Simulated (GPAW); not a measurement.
System: rocksalt BaO, space group Fm-3m (No. 225), 2 atoms in the primitive cell.

```
Ba O
1.0
     0.00000    2.75000    2.75000
     2.75000    0.00000    2.75000
     2.75000    2.75000    0.00000
Ba O
1 1
Cartesian
  0.0000 0.0000 0.0000
  2.7500 2.7500 2.7500
```

Level of theory: PBEsol, PAW data sets generated in the run's folder for this functional, spin-orbit coupling, no magnetisation, 8×8×8 k mesh, 800 eV cutoff, Fermi-Dirac smearing of 0.05 eV; code GPAW 26.7.0.

What does the calculation give for the electronic structure? The path is Γ–X–W–K–Γ–L–U–W–L–K|U–X.

The material is gapped. The gap along this path is 1.74 eV and direct: both edges lie at X. The direct gaps are 3.43 eV at K, 1.74 eV at X and 4.61 eV at W.

Spin-orbit coupling was added after a scalar SCF, so levels and gaps hold it while energy, forces, pressure and moments don't. This program's spin-orbit splittings come out too wide for heavy elements. LDA, GGA and most meta-GGA functionals understate gaps.

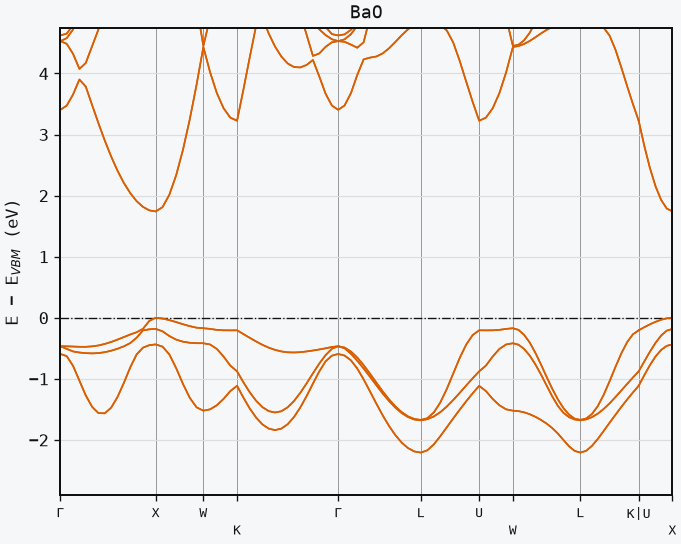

Band structure. Energies are counted from the top of the valence band.

Cost: the PBEsol band structure behind this (2 atoms in its input) needed 57 s (wall time) on one thread of Intel Xeon 6975P-C (Granite Rapids). The host was shared with other jobs.
